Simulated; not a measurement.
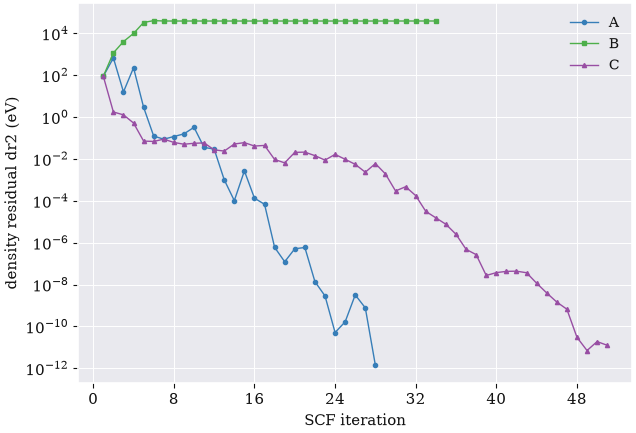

Convergence of one system under several settings.
System: FeSe2 (Pnnm, 6 atoms in the cell).
Method: DFT, PBE, PAW, plane waves, scalar-relativistic; cutoff 420 eV, 5×4×6 k-mesh, Fermi–Dirac smearing of 0.02 eV, collinear spins.
Iteration limit: 80.

A: Broyden, beta 0.5, history 3, no preconditioner
B: linear mixing, beta 0.9, no preconditioner
C: Broyden, beta 0.1, history 8, no preconditioner

How did each run end?

Run A converged in 28 iterations. Run C converged in 51 iterations. Run B was cut off by the time limit at iteration 34 (the residual grew by about 3 orders of magnitude and ended in a two-step oscillation of the energy, not drawn).

Which is quickest by iteration count?

Run A (Broyden, beta 0.5, history 3, no preconditioner), with 28 against 51 for the next.

The converged runs agree in energy within 1 meV per atom.

Time and hardware: 3 timed runs behind this (inputs of 6 atoms; 1 unconverged or failed) lasted 85 s to 12 min of wall time each, on 2 threads of Intel Xeon at 2.5 GHz (Skylake/Cascade Lake). The hosts were shared, and the program was a development build.
